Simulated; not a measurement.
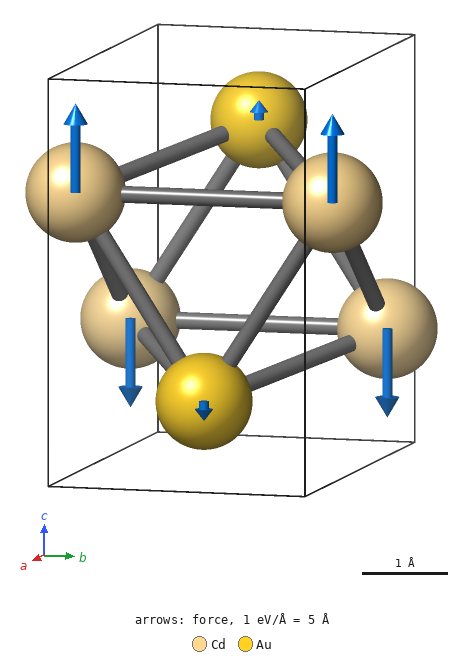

Starting geometry of a crystal of CdAu (set up in Pmma) with the computed forces as blue arrows. A ball-and-stick model of the cell of the calculation, seen slightly off an axis.

The start goes back to a measured structure.

Method: DFT, PAW plane waves, PBE.

The input:
```yaml
crystal:
  lattice:
    - [4.768319, 0.0, 0.0]
    - [0.0, 3.156528, 0.0]
    - [0.0, 0.0, 4.868299]
  atoms:
    - { symbol: Cd, position: [0.25, 0.0, 0.312] }
    - { symbol: Cd, position: [0.75, 0.0, 0.688] }
    - { symbol: Au, position: [0.25, 0.5, 0.812] }
    - { symbol: Au, position: [0.75, 0.5, 0.188] }
  symmetry: { tolerance: 0.0003 }
kpoints:
  mp_grid: { grid: [6, 8, 5], shift: [0, 0, 0] }
magnetization:
  spin_polarized: false
scf:
  occupations: { method: fermi_dirac }
  lower_state_search: "off"
hamiltonian:
  pseudopotentials: { kind: paw }
  xc: pbe
basis:
  ecutwfc: 420
  fft_grid_basis: typed
relax:
  max_steps: 80
  cell: { p_target: 0.0 }
output:
  forces: true
  stress: true
  eigenvalues: true
  bader: true
  populations: true
  elf: true
  write_potential: true
  volumetric_format: npy
  dos:
    e_range: [-12, 8]
    de: 0.05
    projected: { site_lists: { Au: [Au], Cd: [Cd] } }
  write_density: true
checkpoint:
  read: saved_state
```

Command:
```bash
dft run input.yaml --threads 2 --pin off --max-ram 2560MiB --backend cpu --events-out ev --progress --plain --runs-dir out
```

### Is this structure relaxed? If not, where do the atoms go?

It isn't relaxed: the largest force vector, on Cd atoms, is 0.21 eV/Å. The final displacements follow the starting forces only in part (cosine between the two patterns 0.61). Over 8 accepted moves (12 points after the start) the energy falls by 0.117 eV per cell of the calculation. Largest force component: 0.21 eV/Å at the start, 0.00014 eV/Å at the end. Pressure: 6.29 GPa at the start and 0.00 GPa at the end. The line search rejected the trial steps at points 1, 5 of the run, counted from 0. At 2 points the geometry stayed and the basis and grid were re-selected for the new cell (energy shift of 2.0 meV per cell of the calculation at most each time). The largest moves relative to the cell, 0.15 Å, are those of Cd1 and Cd2. Cd2 goes along +c. Largest moves by element: Cd 0.15 Å, Au 0.12 Å. The drawn cell changes as follows: a 4.768 → 4.722 Å (−1.0 %), b 3.157 → 3.442 Å (+9.0 %), c 4.868 → 4.788 Å (−1.7 %); the volume changes by +6.2 %. Near-neighbour distances that change, for instance: Cd1–Cd1 3.157 → 3.442 Å, Au3–Au3 3.157 → 3.442 Å, Cd1–Cd2 3.006 → 3.160 Å, Au3–Au4 3.006 → 3.126 Å. The space group stays Pmma (No. 51).

Time and hardware: the run behind this (4 atoms in its input) needed 84 s of wall time on 2 threads (processor not recorded). The program was a development build.
